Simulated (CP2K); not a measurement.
# Run report: ZrSe$_{2}$, single-point calculation

ZrSe$_{2}$ (P-3m1, 3 atoms in the cell), computed with DFT, PBE, Gaussian and plane waves, basis DZVP-MOLOPT-SR-GTH, GTH potentials (CP2K 2026.2).

The structure derives from an entry of the Crystallography Open Database. The geometry comes from this level: r2scan-rvv10.

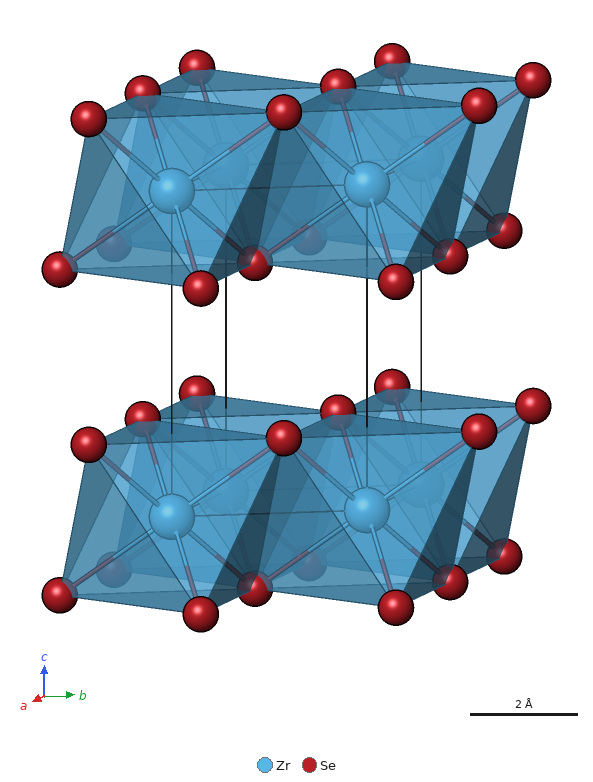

The structure as given in the input (polyhedral view of the cell of the calculation, seen slightly off an axis; polyhedra are completed across the faces of the cell). An atom can appear more than once, as a periodic image.

## Input file
```
&GLOBAL
 PROJECT run
 RUN_TYPE ENERGY_FORCE
 PRINT_LEVEL LOW
&END GLOBAL
&FORCE_EVAL
 METHOD QS
 STRESS_TENSOR ANALYTICAL
 &DFT
  BASIS_SET_FILE_NAME BASIS_MOLOPT
  POTENTIAL_FILE_NAME GTH_POTENTIALS
  &QS
   EXTRAPOLATION USE_GUESS
  &END QS
  &MGRID
   CUTOFF 350
   REL_CUTOFF 50
  &END MGRID
  &XC
   &XC_FUNCTIONAL PBE
   &END XC_FUNCTIONAL
  &END XC
  &KPOINTS
   SCHEME MONKHORST-PACK 5 5 3
   SYMMETRY F
   FULL_GRID F
  &END KPOINTS
  &SCF
   ADDED_MOS 9
   EPS_SCF 1e-6
   MAX_SCF 80
   &DIAGONALIZATION
   &END DIAGONALIZATION
   &MIXING
    METHOD BROYDEN_MIXING
    ALPHA 0.3
   &END MIXING
   &SMEAR
    METHOD FERMI_DIRAC
    ELECTRONIC_TEMPERATURE [K] 232
   &END SMEAR
   &PRINT
    &ITERATION_INFO
    &END ITERATION_INFO
   &END PRINT
  &END SCF
  &PRINT
   &BAND_STRUCTURE
    FILE_NAME bands.bs
    ADDED_MOS 6
    &KPOINT_SET
     UNITS B_VECTOR
     SPECIAL_POINT 0.00000000 0.00000000 0.00000000
     NPOINTS 0
    &END KPOINT_SET
    &KPOINT_SET
     UNITS B_VECTOR
     SPECIAL_POINT 0.50000000 0.00000000 0.00000000
     NPOINTS 0
    &END KPOINT_SET
    &KPOINT_SET
     UNITS B_VECTOR
     SPECIAL_POINT 0.33333333 0.33333333 0.00000000
     NPOINTS 0
    &END KPOINT_SET
    &KPOINT_SET
     UNITS B_VECTOR
     SPECIAL_POINT 0.00000000 0.00000000 0.50000000
     NPOINTS 0
    &END KPOINT_SET
    &KPOINT_SET
     UNITS B_VECTOR
     SPECIAL_POINT 0.50000000 0.00000000 0.50000000
     NPOINTS 0
    &END KPOINT_SET
    &KPOINT_SET
     UNITS B_VECTOR
     SPECIAL_POINT 0.33333333 0.33333333 0.50000000
     NPOINTS 0
    &END KPOINT_SET
    &KPOINT_SET
     UNITS B_VECTOR
     SPECIAL_POINT -0.04166700 0.00520800 0.00000000
     NPOINTS 0
    &END KPOINT_SET
    &KPOINT_SET
     UNITS B_VECTOR
     SPECIAL_POINT 0.00000000 0.50000000 0.50000000
     NPOINTS 0
    &END KPOINT_SET
   &END BAND_STRUCTURE
  &END PRINT
 &END DFT
 &SUBSYS
  &CELL
   A 3.78938550 0.00000000 0.00000000
   B -1.89469275 3.28170411 0.00000000
   C -0.00000000 -0.00000000 6.18067824
  &END CELL
  &COORD
   SCALED
   Zr -0.00000000 -0.00000000 0.00000000
   Se 0.33333333 0.66666667 0.25374533
   Se 0.66666667 0.33333333 0.74625467
  &END COORD
  &KIND Zr
   BASIS_SET DZVP-MOLOPT-SR-GTH
   POTENTIAL GTH-PBE
  &END KIND
  &KIND Se
   BASIS_SET DZVP-MOLOPT-SR-GTH
   POTENTIAL GTH-PBE
  &END KIND
 &END SUBSYS
 &PRINT
  &STRESS_TENSOR
  &END STRESS_TENSOR
  &FORCES
  &END FORCES
 &END PRINT
&END FORCE_EVAL
```

Launch command:
```bash
cp2k.psmp -i run.inp
```

## What the program printed
```
41qnz0

 CP2K| version string:                                       CP2K version 2026.2
 CP2K|            td4 dftd4_v4_2 s_dftd3 mctc-lib tblite sirius libvori libbqb l
 CP2K|            libvdwxc hdf5 trexio greenx
 CP2K| Input file name                                                   run.inp

 GLOBAL| Force Environment number                                              1
 GLOBAL| Cholesky decomposition library                                ScaLAPACK
 GLOBAL| Direct generalized diagonalization requested                          F
 GLOBAL| Matrix multiplication library                                 ScaLAPACK

 GENERATE|  Preliminary Number of Bonds generated:                             0
 GENERATE|  Achieved consistency in connectivity generation.

 *******************************************************************************
 *******************************************************************************
 **                                                                           **
 **     #####                         ##              ##                      **
 **    ##   ##            ##          ##              ##                      **
 **   ##     ##                       ##            ######                    **
 **   ##     ##  ##   ##  ##   #####  ##  ##   ####   ##    #####    #####    **
 **   ##     ##  ##   ##  ##  ##      ## ##   ##      ##   ##   ##  ##   ##   **
 **   ##  ## ##  ##   ##  ##  ##      ####     ###    ##   ######   ######    **
 **    ##  ###   ##   ##  ##  ##      ## ##      ##   ##   ##       ##        **
 **     #######   #####   ##   #####  ##  ##  ####    ##    #####   ##        **
 **           ##                                                    ##        **
 **                                                                           **
 **                                                ... make the atoms dance   **
 **                                                                           **
 **                      J. Chem. Phys. 152, 194103 (2020)                    **
 **                                                                           **
 *******************************************************************************

 TOTAL NUMBERS AND MAXIMUM NUMBERS

  Total number of            - Atomic kinds:                                   2
                             - Atoms:                                          3
                             - Shell sets:                                     3
                             - Shells:                                        18
                             - Primitive Cartesian functions:                 15
                             - Cartesian basis functions:                     59
                             - Spherical basis functions:                     52

  Maximum angular momentum of- Orbital basis functions:                        3
                             - Local part of the GTH pseudopotential:          2
                             - Non-local part of the GTH pseudopotential:      4

 SCF PARAMETERS         Density guess:                                    ATOMIC
                        --------------------------------------------------------
                        max_scf:                                              80
                        max_scf_history:                                       0
                        max_diis:                                              4
                        --------------------------------------------------------
                        eps_scf:                                        1.00E-06
                        eps_scf_history:                                0.00E+00
                        eps_diis:                                       1.00E-01
                        eps_eigval:                                     1.00E-05
                        --------------------------------------------------------
                        level_shift [a.u.]:                             0.000000
                        added MOs                                         9    0
                        --------------------------------------------------------
                        Mixing method:                            BROYDEN_MIXING
                                                charge density mixing in g-space
                        --------------------------------------------------------
                        Smear method:                                FERMI_DIRAC
                        Electronic temperature [K]:                        232.0
                        Electronic temperature [a.u.]:                  7.35E-04
                        Accuracy threshold:                             1.00E-10
                        --------------------------------------------------------
                        No outer SCF

 Extrapolation method: initial_guess

 Number of electrons:                                                         24
 Number of occupied orbitals:                                                 12
 Number of molecular orbitals:                                                21

 Number of orbital functions:                                                 52
 Number of independent orbital functions:                                     52

 SCF WAVEFUNCTION OPTIMIZATION

  ------------------------------------------------------------------------------
     1 NoMix/Diag. 0.30E+00    0.4     1.89466404       -66.3517727371 -6.64E+01
     2 Broy./Diag. 0.30E+00    0.6     0.10286398       -66.4009831337 -4.92E-02
     3 Broy./Diag. 0.30E+00    0.6     0.02775794       -66.1721424452  2.29E-01
     4 Broy./Diag. 0.30E+00    0.6     0.01187435       -66.1115174132  6.06E-02
     5 Broy./Diag. 0.30E+00    0.6     0.00764243       -66.1278878231 -1.64E-02
     6 Broy./Diag. 0.30E+00    0.6     0.00544234       -66.1164739824  1.14E-02
     7 Broy./Diag. 0.30E+00    0.6     0.00045719       -66.1302924984 -1.38E-02
     8 Broy./Diag. 0.30E+00    0.6     0.00006840       -66.1284491778  1.84E-03
     9 Broy./Diag. 0.30E+00    0.6     0.00001068       -66.1282807984  1.68E-04
    10 Broy./Diag. 0.30E+00    0.6     0.00001732       -66.1284571893 -1.76E-04
    11 Broy./Diag. 0.30E+00    0.6     0.00000034       -66.1285174457 -6.03E-05

  *** SCF run converged in    11 steps ***

  Electronic density on regular grids:        -24.0000000000        0.0000000000
  Core density on regular grids:               23.9999999969       -0.0000000031
  Total charge density on r-space grids:       -0.0000000031
  Total charge density g-space grids:          -0.0000000031

  Overlap energy of the core charge distribution:               0.00000000001888
  Self energy of the core charge distribution:               -126.25418965999854
  Core Hamiltonian energy:                                     28.02166005111702
  Hartree energy:                                              42.21246700035640
  Exchange-correlation energy:                                -10.10845477005302
  Electronic entropic energy:                                  -0.00000006718966
  Fermi energy:                                                 0.21024854698881

  Total energy:                                               -66.12851744574814
  Total energy (extrapolated to T->0):                        -66.12851741215331

 KPOINTS| Band Structure Calculation
 KPOINTS| Number of k-point sets                                               8
 KPOINTS| Number of added MOs/bands                                            6
 KPOINTS| Number of k-points in set    1                                       1
 KPOINTS| In units of b-vector [2pi/Bohr]
 KPOINTS| Special point     1 not specifi     0.000000     0.000000     0.000000
 KPOINTS| Time for k-point line                                            0.004
 KPOINTS| Number of k-points in set    2                                       1
 KPOINTS| In units of b-vector [2pi/Bohr]
 KPOINTS| Special point     1 not specifi     0.500000     0.000000     0.000000
 KPOINTS| Time for k-point line                                            0.003
 KPOINTS| Number of k-points in set    3                                       1
 KPOINTS| In units of b-vector [2pi/Bohr]
 KPOINTS| Special point     1 not specifi     0.333333     0.333333     0.000000
 KPOINTS| Time for k-point line                                            0.003
 KPOINTS| Number of k-points in set    4                                       1
 KPOINTS| In units of b-vector [2pi/Bohr]
 KPOINTS| Special point     1 not specifi     0.000000     0.000000     0.500000
 KPOINTS| Time for k-point line                                            0.002
 KPOINTS| Number of k-points in set    5                                       1
 KPOINTS| In units of b-vector [2pi/Bohr]
 KPOINTS| Special point     1 not specifi     0.500000     0.000000     0.500000
 KPOINTS| Time for k-point line                                            0.002
 KPOINTS| Number of k-points in set    6                                       1
 KPOINTS| In units of b-vector [2pi/Bohr]
 KPOINTS| Special point     1 not specifi     0.333333     0.333333     0.500000
 KPOINTS| Time for k-point line                                            0.002
 KPOINTS| Number of k-points in set    7                                       1
 KPOINTS| In units of b-vector [2pi/Bohr]
 KPOINTS| Special point     1 not specifi    -0.041667     0.005208     0.000000
 KPOINTS| Time for k-point line                                            0.002
 KPOINTS| Number of k-points in set    8                                       1
 KPOINTS| In units of b-vector [2pi/Bohr]
 KPOINTS| Special point     1 not specifi     0.000000     0.500000     0.500000
 KPOINTS| Time for k-point line                                            0.002

 ENERGY| Total FORCE_EVAL ( QS ) energy [hartree]            -66.128509324286739

 FORCES| Atomic forces [hartree/bohr]
 FORCES|   Atom     x               y               z               |f|
 FORCES|      1  1.24196153E-14  5.86050785E-08 -9.80374136E-08   1.14218605E-07
 FORCES|      2  7.91479838E-09 -4.46360984E-08  2.11241427E-03   2.11241427E-03
 FORCES|      3 -7.91485064E-09 -1.39944965E-08 -2.11231621E-03   2.11231621E-03
 FORCES| Sum    -3.98361579E-14 -2.55164178E-11  2.97889734E-11
 FORCES| Total atomic force                                       3.92233617E-11

 STRESS| Analytical stress tensor [bar]
 STRESS|                        x                   y                   z
 STRESS|      x        1.54569107105E+04   6.95866682836E-02   1.09728202303E-02
 STRESS|      y        6.95866682836E-02   1.54566920853E+04   5.91158766146E-02
 STRESS|      z        1.09728202303E-02   5.91158766146E-02   2.20185823817E+04
 STRESS| 1/3 Trace                                             1.76440617258E+04
 STRESS| Determinant                                           5.26051917473E+12

 STRESS| Eigenvectors and eigenvalues of the analytical stress tensor [bar]
 STRESS|                        1                   2                   3
 STRESS| Eigenvalues   1.54566718152E+04   1.54569309800E+04   2.20185823823E+04
 STRESS|      x          -0.279662898566      0.960098257036      0.000001672355
 STRESS|      y           0.960098257002      0.279662898541      0.000009008988
 STRESS|      z          -0.000008181818     -0.000004125105      0.999999999958
```

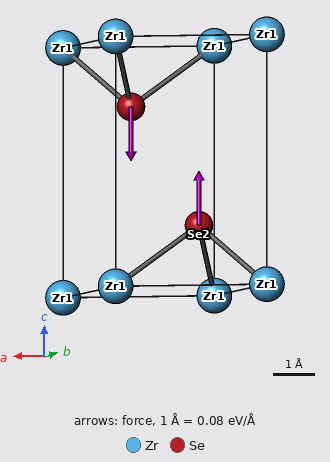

Forces on the atoms as pink arrows (ball-and-stick view of the cell of the calculation, seen at an oblique angle; atoms are numbered from 1 in the order of the input). The largest act on Se2, Se3 (0.11 eV/Å). The geometry is not a stationary point of this energy.

## Key numbers

| quantity | value |
| --- | --- |
| outcome | converged |
| space group (tolerance 0.01 Å) | P-3m1 (164) |
| electrons treated | 24 |
| free energy | −1799.4484 eV |
| band gap | 0.29 eV |
| pressure | 1.76 GPa |
| largest force (length of the vector) | 0.109 eV/Å |
| hardware | 2 threads of AMD EPYC (Zen 5), 32 GiB of memory available, shared host |
| wall time | 8.8 s (CPU time 16 s) |
| peak memory | 0.33 GiB |
